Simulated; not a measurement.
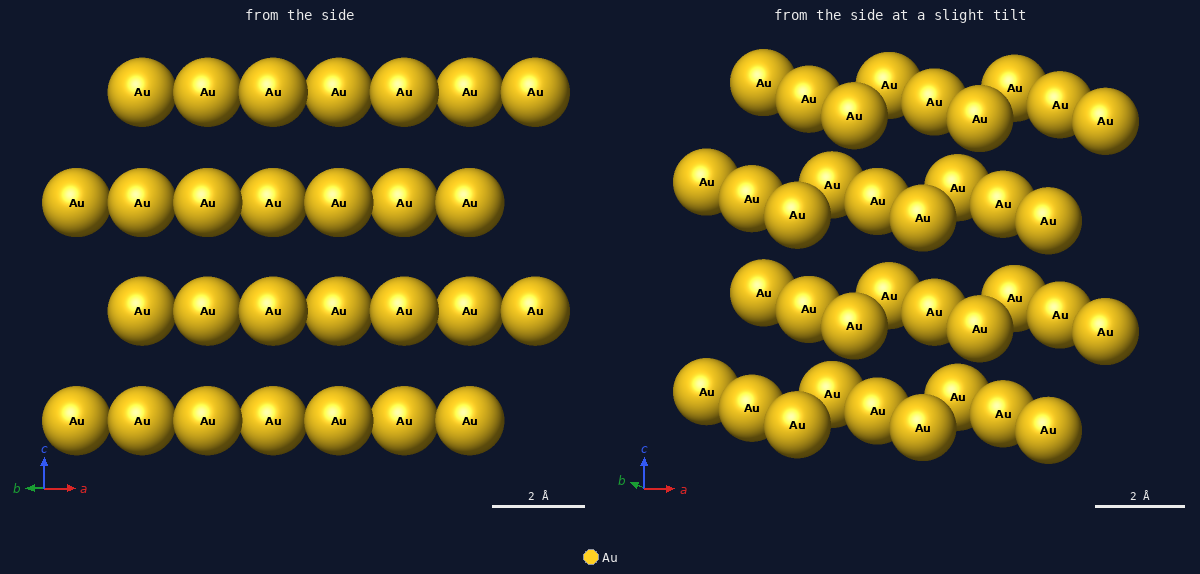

A spheres-only picture of a periodic slab, seen from the side and from the side at a slight tilt. The surface normal points up in side views; the vacuum is left out. 3×3 cells are drawn in the plane, with atoms at the edges repeated.

The cell holds 4 Au. The slab was cut from bulk Au (P6_3/mmc).

What height do the atoms span?

About 7 Å from the lowest to the highest atom.

List the atomic planes from top to bottom.

Four planes: Au / Au / Au / Au.

Name the surface by its Miller indices.

(0 0 1).

Run with DFT PBEsol, scalar-relativistic, plane waves, PAW and these settings: a kinetic-energy cutoff of 420 eV, a 12×12×1 k-point mesh, Gaussian smearing of 0.1 eV, no spin polarisation.

What are the work functions of the two faces?

5.24 eV on both faces.

Origin of the cell: a structure based on an entry of the Crystallography Open Database, from which, or from its relaxed cell, a slab was cut. The atoms were relaxed in a fixed cell with the program, DFT PBEsol, scalar-relativistic, plane waves, PAW, but for two held in place.

A run of the PBEsol relaxation behind this (4 atoms in its input) needed 29 s (wall time) on 2 threads of Arm Neoverse V2, with a peak memory of 0.45 GiB. The command was `dft run input.yaml --threads 2 --pin off --max-ram 5120MiB --backend cpu --events-out ev --progress --plain --runs-dir out`. The host was shared with other jobs. The program was a development build.
